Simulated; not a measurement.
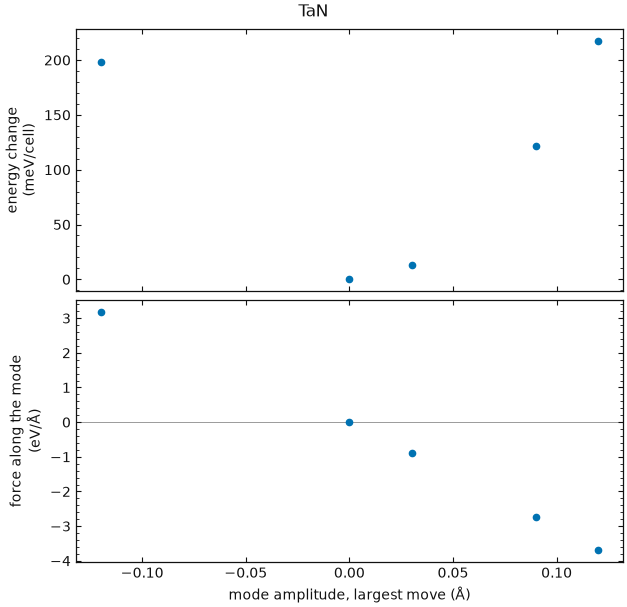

The figure shows the energy change and force along the mode against mode amplitude for TaN, space group P-6m2 (No. 187).

Starting cell:
```
CELL_PARAMETERS angstrom
0.00000 0.00000 2.89777
2.95018 0.00000 0.00000
0.00000 5.10987 0.00000
ATOMIC_POSITIONS crystal
Ta 0.50000 0.00000 0.33333
Ta 0.50000 0.50000 0.83333
N 0.00000 0.50000 0.50000
N 0.00000 0.00000 0.00000
```

Displacement pattern for amplitude 1 (x, y, z for each atom, in the order of the cell):
```json
{"atom": "Ta1", "x": "0.00", "y": "-0.08", "z": "0.00"}
{"atom": "Ta2", "x": "0.00", "y": "-0.08", "z": "0.00"}
{"atom": "N3", "x": "0.00", "y": "1.00", "z": "0.00"}
{"atom": "N4", "x": "0.00", "y": "1.00", "z": "0.00"}
```

Calculation: a normal mode of the cell frozen into a crystal at growing amplitude, by plane-wave density functional theory with PAW datasets, free energies less that of the undisturbed cell; scalar-relativistic. Level: PBE, no spin polarisation.

- wave cutoff: 420 eV
- k mesh: 20×20×12
- occupations: Gaussian
- smearing width: 0.15 eV
- k shift: (0, 0, 0) (mesh steps)
- start: relaxed

The points at mode amplitude −0.09 Å and −0.06 Å are left out of the plot. What values does the calculation give there?

| mode amplitude, largest move (Å) | energy change (meV/cell) | force along the mode (eV/Å) |
| --- | --- | --- |
| −0.09 | 113.3 | 2.46 |
| −0.06 | 51.1 | 1.68 |

Time and hardware: 7 of the runs behind this (PBE single point; inputs of 4 atoms) took 64 to 90 s of wall time each (median 67 s), on 2 threads of AMD EPYC (Zen 3). Launch command: `dft run input.yaml --threads 2 --pin off --max-ram 5120MiB --backend cpu --events-out ev --progress --plain --runs-dir out`. The hosts were shared, and the program was a development build.
